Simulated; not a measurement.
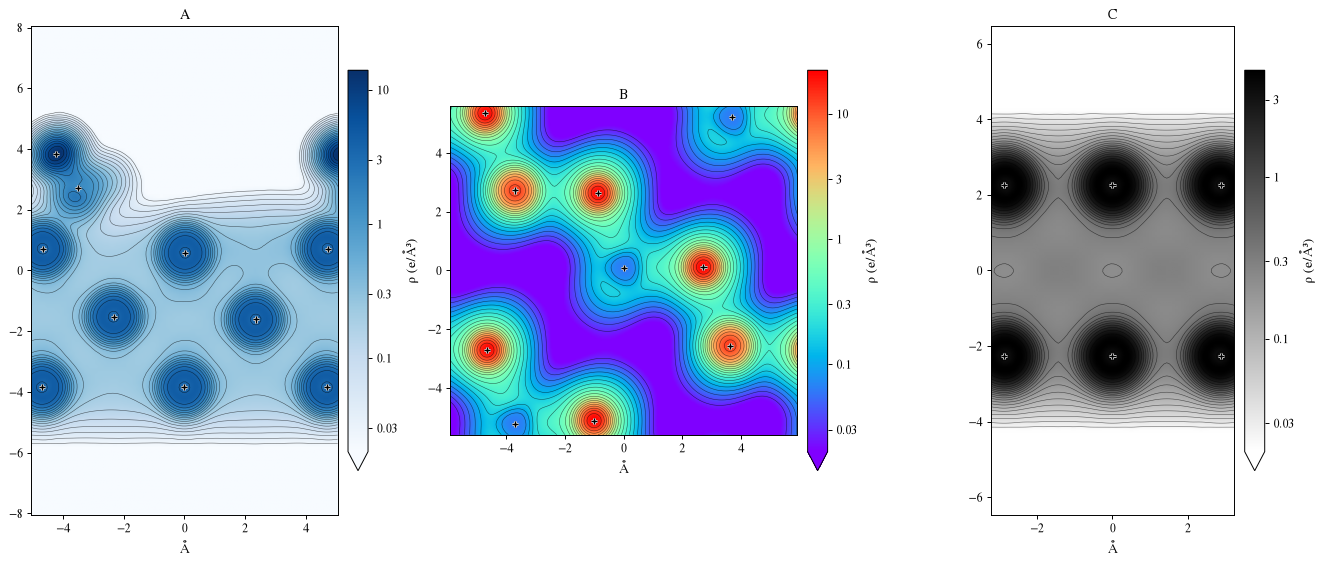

The valence charge density (pseudo) of 3 systems, each on a plane through atoms (crosses mark nuclei in the plane).

Level of theory: DFT PBE, scalar-relativistic, plane waves, PAW.

System 1: Ta12CF3 (slab), the (110) plane of the calculation cell, a cut from vacuum to vacuum. Computed without spin polarisation.

```cif
data_structure
_symmetry_space_group_name_H-M 'P 1'
_symmetry_Int_Tables_number 1
_cell_length_a 5.7483
_cell_length_b 5.7483
_cell_length_c 24.1484
_cell_angle_alpha 90.000
_cell_angle_beta 90.000
_cell_angle_gamma 109.471
_cell_volume 752.30
loop_
_atom_site_label
_atom_site_type_symbol
_atom_site_fract_x
_atom_site_fract_y
_atom_site_fract_z
_atom_site_occupancy
Ta1 Ta 0.25000 0.25000 0.35199 1
Ta2 Ta 0.25000 0.75000 0.35199 1
Ta3 Ta 0.75000 0.25000 0.35199 1
Ta4 Ta 0.75000 0.75000 0.35199 1
Ta5 Ta 0.50116 0.49971 0.44466 1
Ta6 Ta 0.50009 0.99999 0.44420 1
Ta7 Ta 0.00140 0.49862 0.44796 1
Ta8 Ta 0.00022 0.99873 0.44469 1
Ta9 Ta 0.75252 0.74731 0.54057 1
Ta10 Ta 0.73300 0.22771 0.54422 1
Ta11 Ta 0.27216 0.76707 0.54435 1
Ta12 Ta 0.25293 0.24742 0.53509 1
C1 C 0.87754 0.62300 0.62390 1
F1 F 0.80128 0.70051 0.67005 1
F2 F 0.81218 0.35199 0.63419 1
F3 F 0.14967 0.68813 0.63412 1
```

System 2: Al7In8Sb17 (cell charge +1, with a compensating background) (cell with a defect), the (010) plane of the calculation cell. The program warned that a starting moment wasn't kept; spin-polarised, but the moments vanished.

```xyz
32
Lattice="0.0000 9.0766 6.4307 9.0766 0.0000 -6.4307 -9.0766 0.0000 -6.4307" Properties=species:S:1:pos:R:3 pbc="T T T"
Sb   -4.5383    0.0000   -6.4307
Al    4.5383    4.4731   -6.4579
Al    0.0653    0.0000   -6.4035
Al    9.0114    0.0000   -6.4035
Al    0.0000    4.5383   -6.4307
Al    0.0000    4.5383    0.0000
Al    4.5383    0.0000   -6.4307
Al    4.5383    4.6036   -0.0272
In   -2.2142    2.2765   -3.1815
In    6.8624    6.8001   -3.1815
In    2.2618    2.3241   -3.2492
In    2.2142    2.2765   -9.6122
In    2.2142    6.8001   -3.1815
In    2.2618    6.7526    3.1815
In    6.8148    2.3241   -3.2492
In   -2.2618    6.7526   -3.2492
Sb   -0.0044    2.2774   -4.9507
Sb   -0.0044    6.7992    1.4800
Sb    4.5383    2.2472   -4.9309
Sb   -4.5383    2.4565   -4.8149
Sb    4.5383    6.6201   -4.8149
Sb    4.5383    6.8294    1.4998
Sb    0.0044    2.2774    1.4800
Sb    0.0044    6.7992   -4.9507
Sb    6.7855    0.0000   -7.9305
Sb   -2.2609    4.5340   -7.9107
Sb    2.0818    0.0000   -1.6158
Sb    2.2911    0.0000   -7.9305
Sb    2.2609    4.5340   -1.4800
Sb    2.2609    4.5427   -7.9107
Sb   -2.0818    0.0000   -8.0465
Sb   -2.2609    4.5427   -1.4800
```

System 3: Ta (slab), the (100) plane of the calculation cell, a cut from vacuum to vacuum. 

```yaml
crystal:
  lattice:
    - [5.74831, 0.00000, 0.00000]
    - [-1.91610, 5.41956, 0.00000]
    - [0.00000, 0.00000, 21.69348]
  atoms:
    - { symbol: Ta, position: [0.25000, 0.25000, 0.39182] }
    - { symbol: Ta, position: [0.25000, 0.75000, 0.39182] }
    - { symbol: Ta, position: [0.75000, 0.25000, 0.39182] }
    - { symbol: Ta, position: [0.75000, 0.75000, 0.39182] }
    - { symbol: Ta, position: [0.50000, 0.50000, 0.49624] }
    - { symbol: Ta, position: [0.50000, 0.00000, 0.49624] }
    - { symbol: Ta, position: [0.00000, 0.50000, 0.49624] }
    - { symbol: Ta, position: [0.00000, 0.00000, 0.49624] }
    - { symbol: Ta, position: [0.75000, 0.75000, 0.60064] }
    - { symbol: Ta, position: [0.75000, 0.25000, 0.60064] }
    - { symbol: Ta, position: [0.25000, 0.75000, 0.60064] }
    - { symbol: Ta, position: [0.25000, 0.25000, 0.60064] }
```

> Which map belongs to which system?

Panel A is system 1, Ta12CF3: the plane holds Ta, C and F. C–F (1.33 Å): ρ is about 2.5 e/Å³ halfway. Panel B is system 2, Al7In8Sb17: the plane holds Al, In and Sb. Al–Sb (2.70 Å): ρ at the midpoint is about 0.39 e/Å³. Panel C is system 3, Ta: the plane holds Ta. Ta–Ta (2.87 Å): ρ is about 0.31 e/Å³ halfway.

Timing: 3 timed runs behind this (PBE relaxation; inputs of 12 to 32 atoms) took 60 s to 6.1 min of wall time each, on 4 threads of Intel Xeon Platinum 8488C (Sapphire Rapids). Launch command: `dft run input.yaml --threads 4 --pin off --max-ram 10240MiB --backend cpu --events-out ev --progress --plain --runs-dir out`. The hosts were shared, so the times are rough. The program was a development build.
